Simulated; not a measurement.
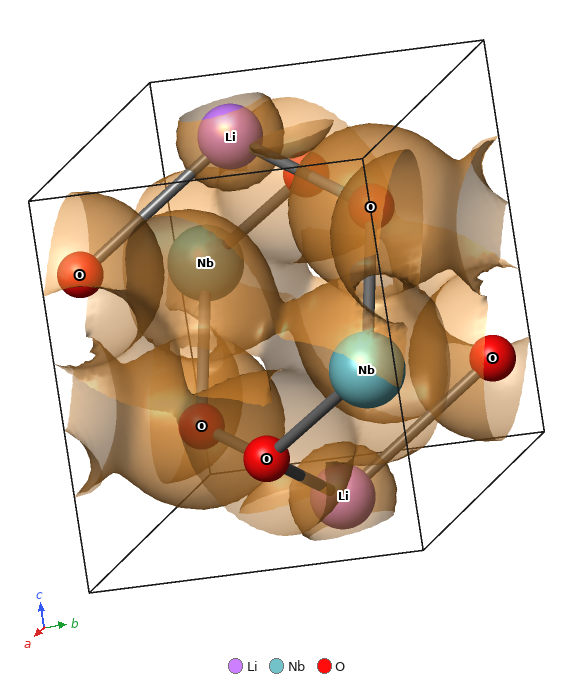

Figure. LiNbO3. Isosurface of the valence pseudo-density at 0.5 e/Å³ (orange), seen slightly off an axis. Sticks mark near contacts.

Space group P-1.

Computed with an electronic-structure code, DFT LDA, scalar-relativistic, plane waves, PAW.

```xyz
10
Lattice="-2.5728 4.4563 0.0000 2.5728 4.4563 0.0000 0.0000 2.9709 -4.6198" Properties=species:S:1:pos:R:3 pbc="T T T"
Li    0.0129    5.9064   -4.2958
Li   -0.0129    5.9770   -0.3240
Nb   -0.0077    2.9630   -2.6224
Nb    0.0077    8.9204   -1.9974
O    -1.0009    7.5344   -1.2315
O    -0.8596    4.2880   -1.2359
O     1.9421    6.0384   -1.1826
O     1.0009    4.3491   -3.3883
O     0.8596    7.5955   -3.3839
O    -1.9421    5.8451   -3.4372
```

How is the density connected at this value?

At this value the density is joined into sheets; it holds about 80 % of the electrons treated as valence (semicore included). It bridges the sampled Nb–O (1.88 Å) and Nb–O (2.09 Å) contacts, where the density stays above the isovalue. It is pinched off along the sampled Li–O (2.06 Å) and Li–O (2.10 Å) contacts. On the grid the lowest density along these lines, outside the cores, is 1.2 e/Å³ (Nb–O, 1.88 Å), 0.21 e/Å³ (Li–O, 2.06 Å), 0.68 e/Å³ (Nb–O, 2.09 Å) and 0.19 e/Å³ (Li–O, 2.10 Å).

Cost: the LDA single point behind this (10 atoms in its input) took 6.8 s (wall time) on 2 threads of AMD EPYC 9R45 (Zen 5), with a peak memory of 0.7 GiB. Launch command: `dft run input.yaml --threads 2 --pin off --max-ram 5120MiB --backend cpu --events-out ev --progress --plain --runs-dir out`. The host was shared, and the program was a development build.
